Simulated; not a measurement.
## SnO: GW calculation

SnO (Pmn2₁, 4 atoms in the cell), computed with G0W0 on LDA, plane waves, PAW, no spin polarisation.

The structure derives from a Materials Project entry. The geometry comes from this level: r2scan-rvv10. It belongs to a series of runs on one base structure; here: starting point. Figures and captions count atoms from 1; the log counts them from 0 in places.

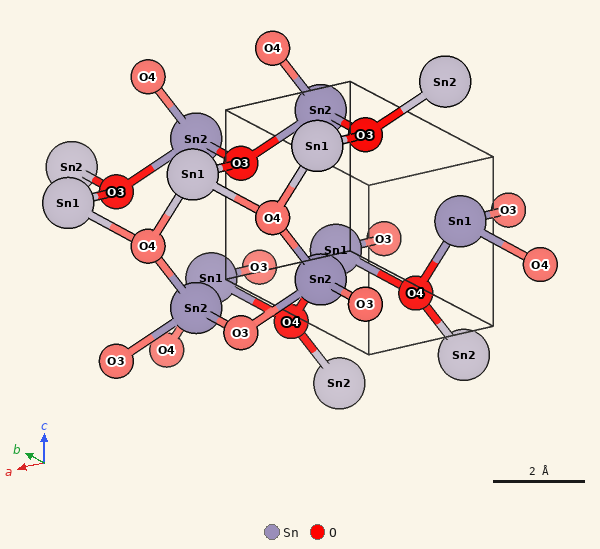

*The input geometry (ball-and-stick view of the cell of the calculation, repeated 2 × 1 × 1, seen at an oblique angle; neighbours outside the cell are drawn fainter; atoms are numbered from 1 in the order of the input).*

## The input
```yaml
crystal:
  lattice:
    - [3.3031148417, 0.0, 0.0]
    - [0.0, 5.7577050573, 0.0]
    - [0.0, 0.0, 4.0008070726]
  atoms:
    - { symbol: Sn, position: [0.0, 0.2294420242, 0.5172649377] }
    - { symbol: Sn, position: [0.5, 0.7705579758, 0.0172649377] }
    - { symbol: O, position: [0.0, 0.8935339404, 0.7327360623] }
    - { symbol: O, position: [0.5, 0.1064660596, 0.2327360623] }
kpoints:
  mp_grid: { grid: [4, 2, 4] }
hamiltonian:
  xc: lda
scf:
  occupations: { method: fixed }
gw:
  n_empty_bands: 286
  ecut_chi: 140
  qp_bands: [v2, c2]
  qp_kpoints: band_edges
  screening: { model: contour_deformation }
```

Machine: 2 threads of Arm Neoverse V1, 24 GiB of memory available, shared host.

Command:
```bash
dft run input.yaml --threads 2 --pin off --max-ram 3686MiB --backend cpu --events-out ev --progress --plain --runs-dir out
```

## What the program printed
```
Engine: dft, aarch64-unknown-linux-gnu
Pseudopotentials: kind: paw
Pseudopotential: Sn, paw, valence charge 14, recommended cutoff 420 eV (normal), Sn.paw
Pseudopotential: O, paw, valence charge 6, recommended cutoff 420 eV (normal), O.paw
Functional definition: SPW92
  exchange = slater_x
  correlation = pw_c
Crystal: 4 atoms, lattice volume = 76.089 Å³
Basis set: ecut = 420 eV, 1485 PW (Γ)
Bands: 24, of which v1, the nominal top of the filled ones, is band 20 counted from 1 (19 counted from 0)
Symmetry: 4 space group operations
Space group: Pmn21 (ITA 31), of the structure as read, at distance tolerance 4.2e-5 Å
k-points: 18 of 32 (time reversal used)
Non-local potential: Sn, projectors of the file, l = 0: 2, l = 1: 2, l = 2: 2, l = 3: 2
Non-local potential: O, projectors of the file, l = 0: 2, l = 1: 2, l = 2: 1
PAW form: soft (Blöchl's): semilocal exchange-correlation on the pseudo side does not see the compensation charge
PAW frozen core: Sn, regenerated for the run's functional, and the local potential with it (the file was generated under x = pbe(κ = 0.804, μ = 0.2195149727645171), c = pbe(β = 0.06672455060314922))
PAW frozen core: O, regenerated for the run's functional, and the local potential with it (the file was generated under x = pbe(κ = 0.804, μ = 0.2195149727645171), c = pbe(β = 0.06672455060314922))
PAW one-centre angular grid: Sn, 590 points (default); XC on 64 Gauss nodes
PAW one-centre angular grid: O, 110 points (default); XC on 64 Gauss nodes
Initial density: superposition of atomic densities (neutral atoms: chi_scale 0, normalization atom), corrected by the library's trained network
Initial wavefunctions: pseudopotential atomic-orbital guess
Functional: x = slater, c = lda
SCF iter   1: F=—  HF=-12869.418375 eV  |F-HF|=—  |Δ(HF+E_count)|=         —  Δρ=1.52e-2  dr2=1.65e-1  ethr=1.77e-3  ⟨swp⟩=4.9  Hψ=1669  notcnv=0  defer=35
preconditioner: auto → none  [insulator: Δε(μ)=1.848 eV  Ē_g=17.632 eV  n_scr=16 (ndim 8)  ℏωp=26.9 eV  f_vac=0.000  ε∞_Penn≈3.3]
SCF iter   2: F=—  HF=-12869.418638 eV  |F-HF|=—  |Δ(HF+E_count)|=   2.63e-4  Δρ=1.50e-2  dr2=1.75e-1  ethr=4.13e-4  ⟨swp⟩=2.4  Hψ=801  notcnv=0  defer=36
SCF iter   3: F=—  HF=-12869.379764 eV  |F-HF|=—  |Δ(HF+E_count)|=   3.89e-2  Δρ=2.21e-3  dr2=1.91e-3  ethr=4.13e-4  ⟨swp⟩=2.0  Hψ=596  notcnv=0  defer=36
SCF iter   4: F=—  HF=-12869.379312 eV  |F-HF|=—  |Δ(HF+E_count)|=   4.52e-4  Δρ=5.31e-4  dr2=1.37e-4  ethr=4.77e-6  ⟨swp⟩=2.1  Hψ=880  notcnv=0  defer=36
SCF iter   5: F=—  HF=-12869.379276 eV  |F-HF|=—  |Δ(HF+E_count)|=   3.61e-5  Δρ=1.48e-4  dr2=8.34e-6  ethr=3.42e-7  ⟨swp⟩=2.4  Hψ=690  notcnv=0  defer=36
SCF iter   6: F=—  HF=-12869.379275 eV  |F-HF|=—  |Δ(HF+E_count)|=   1.08e-6  Δρ=2.33e-5  dr2=4.98e-7  ethr=2.09e-8  ⟨swp⟩=2.2  Hψ=622  notcnv=0  defer=14
SCF iter   7: F=-12869.379275 eV  HF=-12869.379275 eV  |F-HF|=1.69e-8  |Δ(HF+E_count)|=   8.14e-8  Δρ=8.12e-6  dr2=4.02e-8  ethr=2.50e-10  ⟨swp⟩=5.9  Hψ=1673  notcnv=0
SCF 1 converged in 7 iterations: F = -12869.379275 eV  dr2 = 4.02e-8
  greatest PAW one-centre occupation: 0.994 electrons in one spin orbital (limit 2), on the Sn atom at site 1 (counted from 0), in its partial waves of l = 2
```

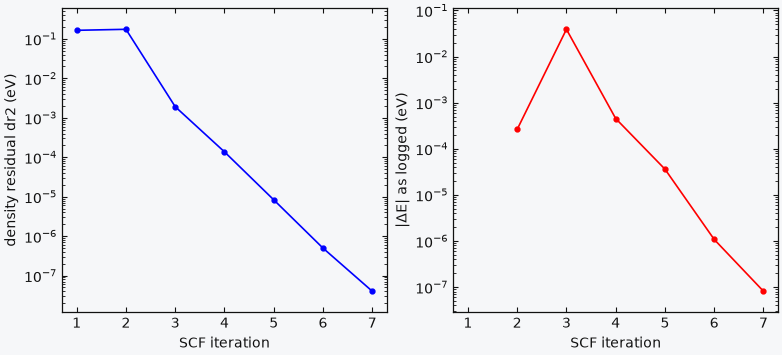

*Convergence of the self-consistent field: density residual dr2 and size of the energy change against the SCF iteration.*

The residual falls almost steadily, with no more than small rises.

```
NSCF: frozen V_eff on 18 k-points
G₀W₀ screening: q 1/18
G₀W₀ screening: q 2/18 (q-point 8)
G₀W₀ screening: q 3/18 (q-point 11)
G₀W₀ screening: q 4/18 (q-point 2)
G₀W₀ screening: q 5/18
G₀W₀ screening: q 6/18 (q-point 7)
G₀W₀ screening: q 7/18 (q-point 9)
G₀W₀ screening: q 8/18 (q-point 10)
G₀W₀ screening: q 9/18 (q-point 12)
G₀W₀ screening: q 10/18 (q-point 14)
G₀W₀ screening: q 11/18 (q-point 17)
G₀W₀ screening: q 12/18 (q-point 3)
G₀W₀ screening: q 13/18 (q-point 4)
G₀W₀ screening: q 14/18 (q-point 6)
G₀W₀ screening: q 15/18 (q-point 13)
G₀W₀ screening: q 16/18 (q-point 15)
G₀W₀ screening: q 17/18 (q-point 16)
G₀W₀ screening: q 18/18
G₀W₀ self-energy: k 1/11
G₀W₀ self-energy: k 2/11
G₀W₀ self-energy: k 3/11
G₀W₀ self-energy: k 4/11
G₀W₀ self-energy: k 5/11
G₀W₀ self-energy: k 6/11
G₀W₀ self-energy: k 7/11
G₀W₀ self-energy: k 8/11
G₀W₀ self-energy: k 9/11
G₀W₀ self-energy: k 10/11
G₀W₀ self-energy: k 11/11
SCF converged after 7 iterations
Free energy (F): -12869.379275 eV
Harris-Foulkes:  -12869.379275 eV  (|F-HF|=1.69e-8)
Internal energy: -12869.379275 eV  (E = F + TS)
E sigma→0 (E₀):  -12869.379275 eV
Fermi energy:    7.651729 eV
--- Per-component energies (eV) ---
  E_band       = -241.995284
  E_kinetic    = 722.795988
  E_local      = -2985.256639  (includes V_loc(G=0)·N_el)
  E_nonlocal   = 44.650385
  E_hartree    = 1570.766173
  E_xc         = -902.293652
  E_vxc        = -382.629938  (∫ρ·V_xc dr)
  E_paw        = -8283.682917  (= ΣΔE_a)
  E_vpaw       = -783.095541  (= ΣTr[D̂ρ^β])
  E_aug_tail   = 0.004914  (compensation charges beyond the density's cutoff)
  E_ewald      = -3037.407165
  E_core_change = 1.043639  (= ΣΔE_core)
  E_smearing   = -0.000000  (= −TS)
  E_closure    = -0.000000  (closes the sum)
  Σ components = -12869.379275   (vs F -12869.379275, Δ=0.00e0)
--- Band table (eV; the first three rows and the last of 18) ---
  k-point 0: bands = ["-13.5467", "-13.1741", "-13.0638", "-13.0300", "-13.0022", "-12.9756", "-12.9418", "-12.9348", "-12.8830", "-12.8774", "-11.2708", "-9.1707", "-0.1353", "1.7076", "3.2871", "3.5386", "3.8185", "4.8945", "5.4835", "7.6517", "10.6074", "10.8281", "13.6889", "13.8107"]
  k-point 1: bands = ["-13.5098", "-13.2468", "-13.0486", "-13.0310", "-13.0123", "-13.0013", "-12.9319", "-12.9240", "-12.8941", "-12.8844", "-10.9275", "-9.4559", "-0.0487", "1.4372", "3.1393", "3.7630", "4.1337", "4.7331", "5.9157", "6.7921", "10.2360", "10.9902", "12.2295", "13.8164"]
  k-point 2: bands = ["-13.3994", "-13.3994", "-13.0268", "-13.0268", "-13.0247", "-13.0247", "-12.9102", "-12.9102", "-12.9026", "-12.9026", "-10.1696", "-10.1696", "0.4951", "0.4951", "4.0085", "4.0085", "4.2785", "4.2785", "5.9620", "5.9620", "10.1818", "10.1818", "13.0301", "13.0301"]
  k-point 17: bands = ["-13.5330", "-13.5330", "-13.0443", "-13.0443", "-12.9564", "-12.9564", "-12.9417", "-12.9417", "-12.8607", "-12.8607", "-9.4757", "-9.4757", "0.0846", "0.0846", "3.1975", "3.1975", "3.9934", "3.9934", "7.1919", "7.1919", "10.0953", "10.0953", "11.7376", "11.7376"]
--- G₀W₀: contour deformation, 6 samples at zero and on the imaginary axis and 1 off it, 32 q-points, 286 empty bands' worth ---
  eigenvalues of the whole cell's RPA ε∞ on this k-mesh (on a slab, of 1 + 4πα/V) = 5.7811, 6.2328, 7.0635; static W/v taken at q = 0 is 0.155899
  gw.qp_kpoints: band_edges: 11 of 18 stored k-points solved, in 1 pass; an edge of the gap read off the rows below is read off those points alone
    valence top: of the k-points left out ik 7 came nearest to being solved in a further pass, in band 20 (counted from 1, as in the quasiparticle table): it holds the edge there only if its correction is more favourable than any solved in that band by at least 0.576 eV; those differ by 0.198 eV
    conduction bottom: of the k-points left out ik 13 came nearest to being solved in a further pass, in band 22 (counted from 1, as in the quasiparticle table): it holds the edge there only if its correction is more favourable than any solved in that band by at least 0.604 eV; those differ by 0.214 eV
    ik  band        ε_KS         Σx   Σc(E_QP)       V_xc       Z   E_QP_lin       E_QP  E_QP is
     0    19      5.4835   -25.2448     4.8951   -19.9985  0.6931     5.1286     5.1322  root
     0    20      7.6517   -20.3076     1.9094   -18.1250  0.7440     7.3773     7.3785  root
     0    21     10.6074    -7.6822    -4.3004   -12.5787  0.7771    11.2112    11.2035  root
     0    22     10.8281   -10.6183    -3.8507   -15.1372  0.7705    11.5049    11.4963  root
     2    19      5.9620   -21.2025     3.2048   -17.6084  0.7193     5.5692     5.5727  root
     2    20      5.9620   -21.2025     3.2048   -17.6084  0.7193     5.5692     5.5727  root
     2    21     10.1818   -10.0828    -3.8332   -14.5600  0.7705    10.8335    10.8258  root
     2    22     10.1818   -10.0828    -3.8332   -14.5600  0.7705    10.8335    10.8258  root
     4    19      6.0299   -20.7921     3.2177   -17.1751  0.7170     5.6266     5.6306  root
     4    20      6.3520   -23.0850     3.3340   -19.4459  0.7213     6.0449     6.0470  root
     4    21      9.6627    -8.2464    -3.5927   -12.2946  0.7813    10.1215    10.1182  root
     4    22     10.5960    -9.3688    -4.0406   -14.0239  0.7654    11.2193    11.2104  root
     5    19      6.0754   -19.4407     2.4279   -16.6086  0.7311     5.6667     5.6711  root
     5    20      6.0754   -19.4407     2.4279   -16.6086  0.7311     5.6667     5.6711  root
     5    21      9.5458   -11.1211    -3.2038   -14.8783  0.7680    10.1039    10.0992  root
     5    22      9.5458   -11.1211    -3.2038   -14.8783  0.7680    10.1039    10.0992  root
     6    19      5.3101   -23.4146     4.3201   -18.7130  0.6960     4.9250     4.9286  root
     6    20      7.5166   -19.3189     1.6295   -17.3624  0.7492     7.1878     7.1896  root
     6    21     11.3210    -8.8411    -4.2536   -13.7223  0.7643    11.9554    11.9485  root
     6    22     11.4247    -8.8974    -4.1508   -13.6439  0.7517    12.0273    12.0205  root
    11    19      6.5838   -19.6285     2.2731   -16.9598  0.7378     6.1848     6.1882  root
    11    20      6.5838   -19.6285     2.2731   -16.9598  0.7378     6.1848     6.1882  root
    11    21     10.0441    -9.1294    -3.7090   -13.3839  0.7735    10.5948    10.5895  root
    11    22     10.0441    -9.1294    -3.7090   -13.3839  0.7735    10.5948    10.5895  root
    12    19      6.3543   -17.7423     1.8670   -15.4039  0.7440     5.8774     5.8828  root
    12    20      6.3543   -17.7423     1.8670   -15.4039  0.7440     5.8774     5.8828  root
    12    21     10.1847    -9.8767    -3.7124   -14.1547  0.7697    10.7563    10.7503  root
    12    22     10.1847    -9.8767    -3.7124   -14.1547  0.7697    10.7563    10.7503  root
    14    19      6.5877   -18.3531     1.9954   -15.9053  0.7427     6.1308     6.1354  root
    14    20      6.5877   -18.3531     1.9954   -15.9053  0.7427     6.1308     6.1354  root
    14    21      9.8133    -8.5592    -3.4905   -12.5035  0.7745    10.2706    10.2672  root
    14    22      9.8133    -8.5592    -3.4905   -12.5035  0.7745    10.2706    10.2672  root
    15    19      6.6088   -17.5854     1.8042   -15.3587  0.7453     6.1824     6.1863  root
    15    20      6.6088   -17.5854     1.8042   -15.3587  0.7453     6.1824     6.1863  root
    15    21      9.6085   -10.6838    -3.4818   -14.7002  0.7732    10.1476    10.1430  root
    15    22      9.6085   -10.6838    -3.4818   -14.7002  0.7732    10.1476    10.1430  root
    16    19      6.9617   -19.1050     2.0214   -16.6923  0.7436     6.5673     6.5703  root
    16    20      6.9617   -19.1050     2.0214   -16.6923  0.7436     6.5673     6.5703  root
    16    21      9.6210    -9.2908    -3.5752   -13.3683  0.7776    10.1274    10.1234  root
    16    22      9.6210    -9.2908    -3.5752   -13.3683  0.7776    10.1274    10.1234  root
    17    19      7.1919   -20.0219     2.0992   -17.5581  0.7427     6.8248     6.8272  root
    17    20      7.1919   -20.0219     2.0992   -17.5581  0.7427     6.8248     6.8272  root
    17    21     10.0953    -9.5465    -3.4020   -13.4632  0.7659    10.6148    10.6100  root
    17    22     10.0953    -9.5465    -3.4020   -13.4632  0.7659    10.6148    10.6100  root
```

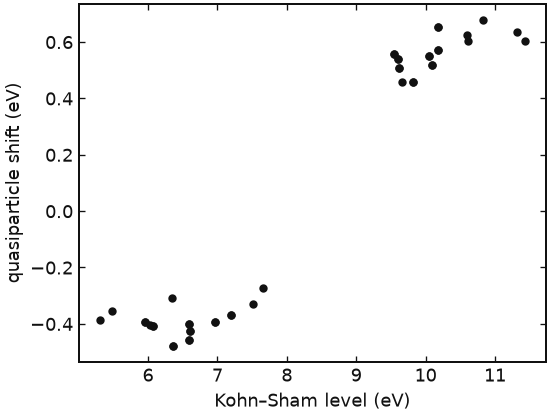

*Quasiparticle corrections (linearised) against the Kohn–Sham levels, for the bands and k-points computed.*

On this mesh the gap goes from 1.89 to 2.72 eV.

## Key numbers

- outcome: converged
- space group (tolerance 0.01 Å): Pmn2₁ (31)
- electrons treated: 40
- free energy: −12869.3793 eV
- Fermi energy: 7.652 eV
- gap on the k-point mesh: 1.89 eV
- quasiparticle gap on the mesh: 2.72 eV
- wall time: 3.4 min (CPU time 6.5 min)
- peak memory: 0.86 GiB

## Notes

The GW levels are not extrapolated in basis or mesh.
